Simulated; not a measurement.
Given this structure:

```xyz
8
Lattice="3.1831 0.0000 0.0000 -1.5915 2.7566 0.0000 0.0000 0.0000 12.3672" Properties=species:S:1:pos:R:3 pbc="T T T"
Ga    1.5915    0.9189    1.6153
Ga    1.5915    0.9189    6.7989
Ga    0.0000    1.8378    9.3907
Ga    0.0000    1.8378    4.2071
N     1.5915    0.9189    8.7519
N     1.5915    0.9189    3.5683
N     0.0000    1.8378    0.9765
N     0.0000    1.8378    6.1601
```

What would you see if this were drawn?

Answer. It has the composition GaN. It is primitive hexagonal, space group P3m1 (No. 156). The cell has 8 atoms, namely 4 Ga, 4 N. Coordination numbers (contacts within bonding distance): Ga 3 to 4 (mean 3.8) and N 3 to 4 (mean 3.8). The contacts within bonding distance build GaN layers parallel to (001).

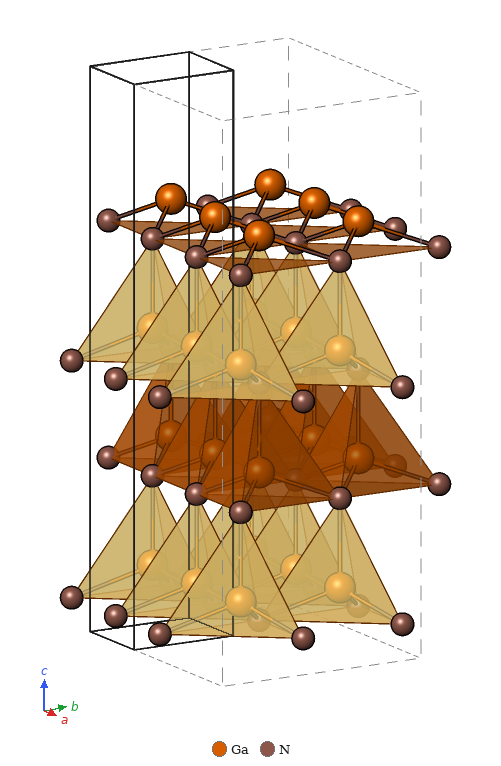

The structure above is drawn in polyhedral style and viewed slightly off an axis. The drawing covers 3×2×1 cells, and the solid lines enclose one conventional unit cell. Some atoms of the next cells are drawn as well. Colours: gallium orange, nitrogen brown.

The initial geometry was a structure as deposited in the Crystallography Open Database. The crystal was then opened or pressed together across a cut. An electronic-structure calculation with the program was run on it.

At this level of theory the cell isn't at rest (forces up to 2.2 eV/Å), so its distances can differ from those at equilibrium, the more so the softer the solid.

Cost: a run of the r2SCAN single point behind this (8 atoms in its input) needed 36 s (wall time) on 2 threads of Arm Neoverse V2, with a peak memory of 0.61 GiB. The command was `dft run input.yaml --threads 2 --pin off --max-ram 5120MiB --backend cpu --events-out ev --progress --plain --runs-dir out`. The host was shared, and the program was a development build.
